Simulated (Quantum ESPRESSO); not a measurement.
System: SiO₂, space group P6_222, 9 atoms in the cell. The cell is scaled at fixed shape and fractional positions. At 13.93 Å³/atom, a = 5.095 Å, c = 5.577 Å (hexagonal axes). Level of theory: PBE, SSSP 1.3 efficiency PBE, no spin polarisation, no spin-orbit coupling, 6×6×5 k mesh, 748 eV cutoff; code Quantum ESPRESSO.

At 1.7 GPa the direct gaps are 5.79 eV (Γ), 7.65 eV (M) and 8.47 eV (K).

**How does each gap move from −4.8 GPa to 9.5 GPa?**

Γ rises by 0.53 eV, M rises by 0.55 eV and K rises by 0.52 eV. Straight lines through the points have slopes of +37 at Γ, +38 at M and +36 at K (meV per GPa).

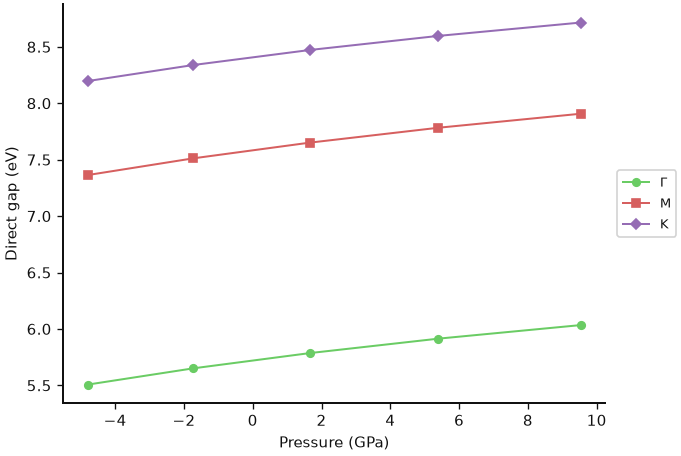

Direct gap at each named k point.

| pressure | Γ (eV) | M (eV) | K (eV) | volume (Å³/atom) |
| --- | --- | --- | --- | --- |
| −4.8 GPa | 5.51 | 7.37 | 8.20 | 14.48 |
| −1.7 GPa | 5.65 | 7.51 | 8.34 | 14.20 |
| 1.7 GPa | 5.79 | 7.65 | 8.47 | 13.93 |
| 5.4 GPa | 5.92 | 7.78 | 8.60 | 13.66 |
| 9.5 GPa | 6.04 | 7.91 | 8.72 | 13.38 |

The smallest gap over all k points computed is 5.32, 5.46, 5.59, 5.72 and 5.83 eV in turn; it lies up to 0.20 eV under the lowest value plotted. LDA, GGA and most meta-GGA functionals understate gaps. The usual form of SiO2 is α-quartz. A mesh with an odd division misses points of the zone boundary, where a smaller gap can lie.

Cost: 5 timed runs behind this (PBE single point; inputs of 9 atoms) took 1.9 to 2.1 min of wall time each (median 2 min), on one thread of Arm Neoverse V1. The hosts were shared, so the times are rough. Quantum ESPRESSO was version 7.5.
